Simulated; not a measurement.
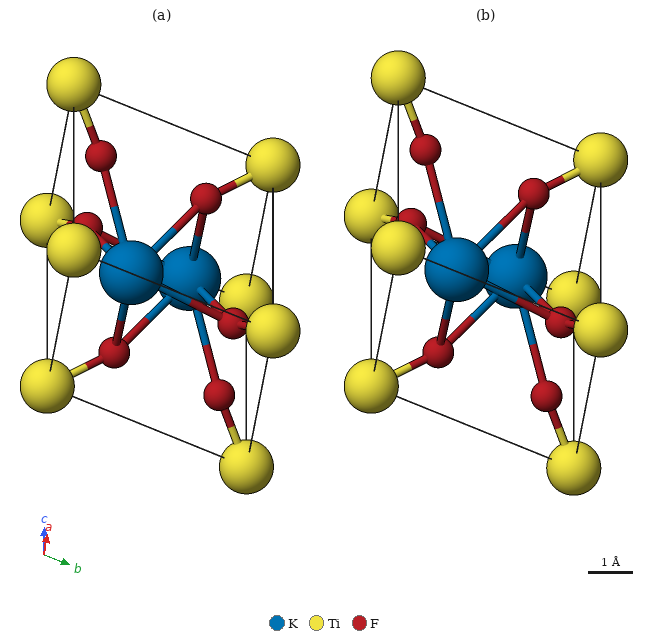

Left: a crystal of K₂TiF₆ (set up in P-3m1). Right: the same structure after one change, at the same scale. A ball-and-stick model of the cell of the calculation, seen from a free direction.

Level of theory: DFT r2SCAN, scalar-relativistic, plane waves, PAW. Settings: plane-wave cutoff 500 eV; k-point mesh 6 × 6 × 6; occupations gaussian; smearing width 0.02 eV; no spin polarisation.

**Which change leads from the left to the right?**

The volume is changed by +6.0 %. The cell's shape and the atoms are relaxed at that volume.

**How do the computed properties respond?**

Energy change: +4.7 meV per atom. Pressure: 0.0 GPa before, −1.6 GPa after. The gap on the k-mesh: 5.48 eV before, 5.47 eV after. The drawn cell changes as follows: a = b 5.701 → 5.796 Å (+1.7 %), c 4.603 → 4.720 Å (+2.6 %); the volume changes by +6.0 %. The largest moves relative to the cell, 0.032 Å, are those of F atoms. By element the largest moves are F 0.032 Å, K 0.019 Å. Ti stays in place. Some distances before and after: F–K 2.980 → 3.060 Å, F–K 2.787 → 2.866 Å, F–K 2.872 → 2.926 Å, F–Ti 1.873 → 1.877 Å. The space group stays P-3m1 (No. 164).

Wall times with 9 atoms in the input: r2SCAN cell relaxation, 47 s; r2SCAN fixed-volume relaxation, 53 s. They ran on 2 threads of Arm Neoverse V2. Each time covers all that its run computed. The hosts were shared with other jobs. The program was a development build.
